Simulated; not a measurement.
The input:

```yaml
crystal:
  lattice:
    - [1.604761016, 0.9265092046, 3.4939788749]
    - [-1.604761016, 0.9265092046, 3.4939788749]
    - [0.0, -1.8530184092, 3.4939788749]
  atoms:
    - { symbol: Mg, position: [0.0, 0.0, 0.0] }
    - { symbol: O, position: [0.571214, 0.571214, 0.571214] }
    - { symbol: O, position: [0.428786, 0.428786, 0.428786] }
hamiltonian:
  xc: r2scan
  pseudopotentials: { kind: paw }
kpoints:
  mp_grid: { grid: [10, 10, 10] }
  band_path:
    path:
      - [[0.0, 0.0, 0.0], [0.5, 0.0, 0.0], [0.5, 0.2135445148, -0.2135445148]]
      - [[0.7864554852, 0.5, 0.2135445148], [0.5, 0.5, 0.5], [0.0, 0.0, 0.0], [0.3567722574, 0.0, -0.3567722574]]
      - [[0.6432277426, 0.3567722574, 0.0], [0.5, 0.5, 0.0], [0.6432277426, 0.6432277426, 0.2135445148], [0.5, 0.5, 0.5]]
      - [[0.5, 0.0, 0.0], [0.7864554852, 0.3567722574, 0.3567722574]]
    npoints: 14
scf:
  occupations: { method: fermi_dirac, width: 0.05 }
  n_extra_bands: 7
output:
  forces: true
  stress: true
  eigenvalues: true
  fatbands: false
```

System: MgO₂, space group R-3m (No. 166), 3 atoms in the primitive cell.

Computed with an electronic-structure code: r2SCAN, built-in PAW, no spin polarisation, no spin-orbit coupling, 10×10×10 k mesh, 500 eV cutoff.

What will the band structure and density of states look like? The path is Γ–L–B1|B–Z–Γ–X|Q–F–P1–Z|L–P.

The bands leave a gap. The gap along this path is 2.95 eV and direct: both edges lie at Z. Two bands meet at the valence-band top at Z: it is doubly degenerate (spin aside). The top valence band spans 1.4 eV and the lowest conduction band 2.7 eV. The direct gaps are 4.64 eV at P1, 6.02 eV at L and 4.36 eV at F.

The PAW data sets were made with another functional. LDA, GGA and most meta-GGA functionals understate gaps. The cell is at −5 GPa in this functional. The cell comes from a database of computed structures, and whether it is the stable form of this composition wasn't checked. In reduced coordinates of the cell that was run, L is (0.5, 0, 0), B1 is (0.5, 0.214, −0.214), B is (0.786, 0.5, 0.214), Z is (0.5, 0.5, 0.5), X is (0.357, 0, −0.357), Q is (0.643, 0.357, 0), F is (0.5, 0.5, 0), P1 is (0.643, 0.643, 0.214) and P is (0.786, 0.357, 0.357).

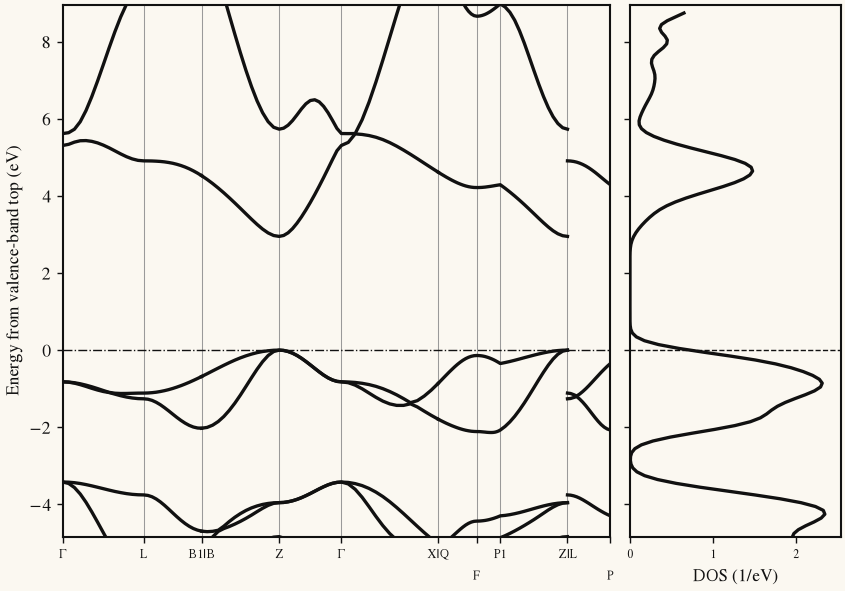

Band structure and density of states. Energies are counted from the top of the valence band. The DOS curve is built from the levels of the k mesh with Gaussians 0.55 eV wide, which also blur the band edges; ripples of that width can come from the mesh.

Cost: a run of the r2SCAN band structure behind this (3 atoms in its input) took 6.9 s on one thread of Intel Xeon at 2.3 GHz, with a peak memory of 0.49 GiB. The command was `dft run input.yaml --threads 1 --pin off --max-ram 3584MiB --backend cpu --events-out ev --progress --plain --runs-dir out`. The host was shared with other jobs. The program was a development build.
